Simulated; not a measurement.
System: zincblende AgI, space group F-43m, 2 atoms in the primitive cell; cubic a = 6.473 Å. Run without spin-orbit coupling: PBEsol, built-in PAW, 5×5×5 k mesh, 420 eV cutoff, Fermi-Dirac smearing of 0.05 eV. Run with it: PBEsol, built-in PAW, 5×5×5 k mesh, 420 eV cutoff, Fermi-Dirac smearing of 0.05 eV. Neither carries moments.

Without spin-orbit coupling the direct gap is 1.20 eV at Γ.

What does spin-orbit coupling change near the gap?

The threefold valence top at Γ (six states with spin) splits into a fourfold level on top and a twofold one 0.65 eV below it, the split-off level. The vertical gap goes from 1.20 to 0.97 eV at Γ. A third of the splitting is 0.22 eV, which accounts for the change at Γ: the fourfold level rises by about that much. The smallest gap over all k points computed narrows from 1.20 eV (valence top at Γ, conduction bottom at Γ) to 0.97 eV.

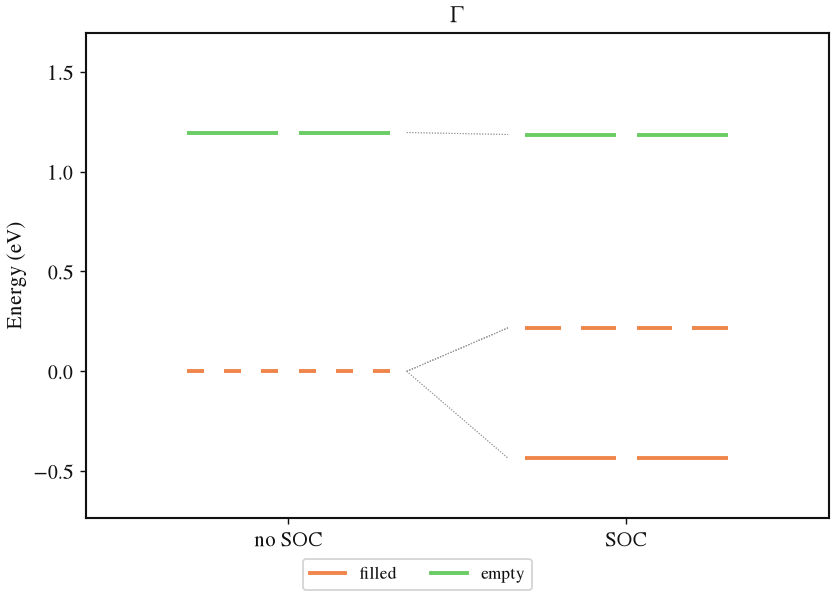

Levels at Γ, each bar one state with spin counted. Zero is the valence top without spin-orbit coupling, and the two sets are aligned on the mean of the six top valence states at Γ.

The PAW data sets were made with another functional. LDA, GGA and most meta-GGA functionals understate gaps.

Wall times with 2 atoms in the input: PBEsol band structure, 9.9 s; PBEsol band structure with spin-orbit coupling, 31 s. They ran on 2 threads of Arm Neoverse V2. Each time covers all that its run computed. The hosts were shared, so the times are rough. The program was a development build.
